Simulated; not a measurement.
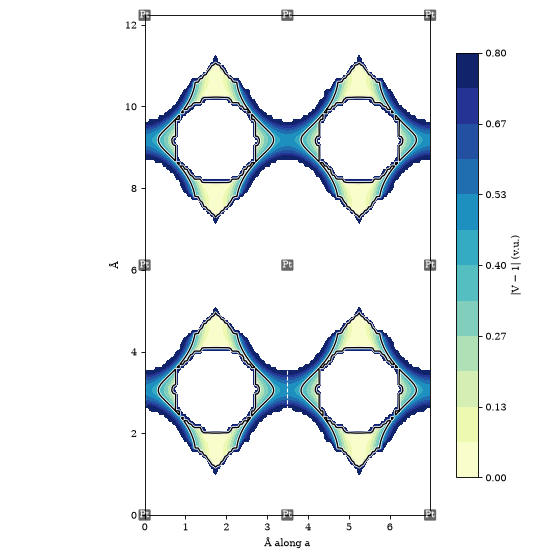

Bond-valence mismatch |V − 1| for Li+ in PtS (P4_2/mmc, No. 131) on the section y = 0.500 (parallel to a and c; the dashed line is one cell); the black line is the 0.4 v.u. contour, and values above the scale's top are cut off.

At each point the valence sum V of a Li+ ion is computed from the anions within 5 Å (s = exp((R0 − d)/b), R0 fitted to published crystal structures with b = 0.37 Å; R0: Li+–S 1.950 Å). Points too close to the other cations are excluded (2.0 Å from Pt). Li+ is a guest here, not part of the formula. This is an empirical screen for pathways, not an energy calculation.

Source of the atomic positions: the input geometry of an electronic-structure calculation (not necessarily at equilibrium).

```cif
data_structure
_symmetry_space_group_name_H-M 'P4_2/mmc'
_symmetry_Int_Tables_number 131
_cell_length_a 3.4945
_cell_length_b 3.4945
_cell_length_c 6.1163
_cell_angle_alpha 90.000
_cell_angle_beta 90.000
_cell_angle_gamma 90.000
_cell_volume 74.69
loop_
_atom_site_label
_atom_site_type_symbol
_atom_site_symmetry_multiplicity
_atom_site_Wyckoff_symbol
_atom_site_fract_x
_atom_site_fract_y
_atom_site_fract_z
_atom_site_occupancy
Pt1 Pt 2 c 0.50000 0.00000 0.50000 1
S1 S 2 e 0.00000 0.00000 0.75000 1
```

### In the whole crystal, how are the regions below 0.4 v.u. connected?

The regions form one-dimensional channels along [001].

### At which mismatch do paths open?

From a mismatch of about 0.30 v.u. the regions form one-dimensional channels along [001]. From a mismatch of about 0.50 v.u. the regions form a three-dimensional network. These are grid estimates, good to about 0.1 v.u.

The run behind this (4 atoms in its input) took 2.1 min (wall time) on one thread (processor not recorded). Launch command: `dft run input.yaml --threads 1 --pin off --max-ram 3072MiB --backend cpu --events-out ev --progress --plain --runs-dir out`. The program was a development build.
